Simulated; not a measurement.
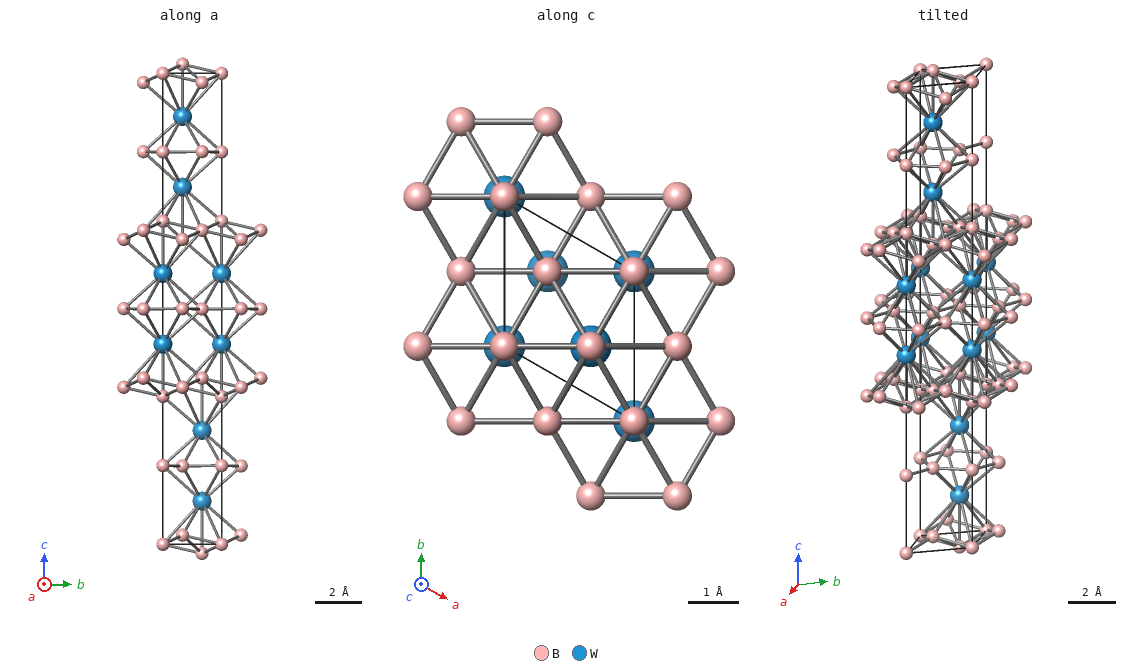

Structure drawing (ball-and-stick), viewed along the a axis, along the c axis and slightly off an axis. The parallelepiped is the conventional unit cell. Some atoms of the next cells are drawn as well. Cell: a = 3.011 Å, b = 3.011 Å, c = 20.930 Å, α = 90.00°, β = 90.00°, γ = 120.00°.

- The material is B$_{5}$W$_{2}$.
- It belongs to space group R-3m (No. 166) and has a rhombohedral (trigonal R) lattice.
- Atoms per cell: 21 (15 B, 6 W).
- Counting atoms within bonding range gives coordination numbers of B 9 to 12 (mean 10.0) and W 13. Some metal-metal contacts may not be counted.

Provenance: a structure as deposited in the Crystallography Open Database. Earlier steps of the study may have refined or changed the cell and positions. It went into a calculation with the program.

At this level of theory the cell isn't at rest (compressed, at 21 GPa), so its distances can differ from those at equilibrium, the more so the softer the solid.

Time and hardware: the PBEsol single point behind this (7 atoms in its input) took 1.2 s of wall time on 2 threads of AMD EPYC 9R45 (Zen 5), with a peak memory of 0.45 GiB. The host was shared with other jobs. The program was a development build.
